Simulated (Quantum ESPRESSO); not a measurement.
System: SiMo₃, space group Pm-3n (No. 223).

Structure:
```
CELL_PARAMETERS angstrom
4.88900 0.00000 0.00000
0.00000 4.88900 0.00000
0.00000 0.00000 4.88900
ATOMIC_POSITIONS crystal
Mo 0.00000 0.50000 0.25000
Mo 0.00000 0.50000 0.75000
Mo 0.50000 0.25000 0.00000
Mo 0.75000 0.00000 0.50000
Mo 0.50000 0.75000 0.00000
Mo 0.25000 0.00000 0.50000
Si 0.50000 0.50000 0.50000
Si 0.00000 0.00000 0.00000
```

Calculation (Quantum ESPRESSO 7.5): plane-wave DFT, no spin polarisation; energies at scaled volumes of the given cell, shape and fractions fixed, counted from the fit's minimum, third-order Birch-Murnaghan fit. Level: LDA.

k mesh 6×6×6; occupations Fermi–Dirac; smearing width 0.05 eV; potentials GBRV 1.5 LDA; wave cutoff 612.3 eV; density cutoff 4898 eV.

What does the calculation give for the energy and pressure against volume? The volume takes the values 13.73, 14.02, 14.32, 14.61, 14.90, 15.19, 15.48 Å³/atom.

A third-order Birch–Murnaghan fit gives V0 = 14.12 Å³/atom, B0 = 278 GPa and B′ = 4.4. The energy is 9.53 meV/atom at volume 13.73 Å³/atom and 97.61 meV/atom at 15.48 Å³/atom; the lowest computed point is at volume 14.02 Å³/atom (0.52 meV/atom), in a single well. The pressure falls from 7.72 GPa at volume 13.73 Å³/atom to −21.43 GPa at 15.48 Å³/atom, and changes sign near 14.10 Å³/atom.

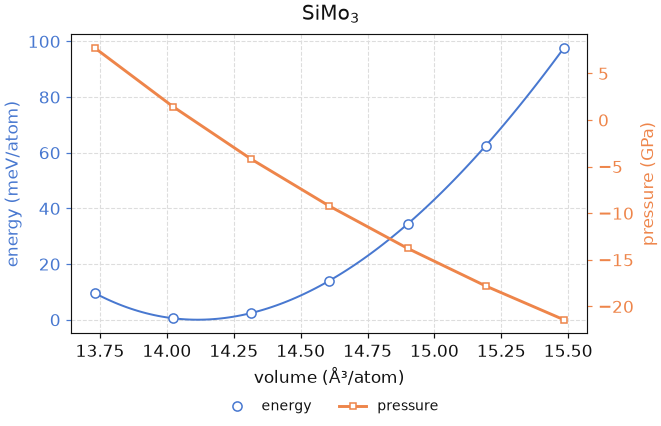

The LDA equation of state behind this (8 atoms in its input) took 5.1 min on 2 MPI ranks of Intel Xeon Platinum 8488C (Sapphire Rapids). Launch command: `OMP_NUM_THREADS=1 mpirun -n 2 pw.x -nk 2 -in pw.in > pw.out`. The host was shared with other jobs, which can slow a run.
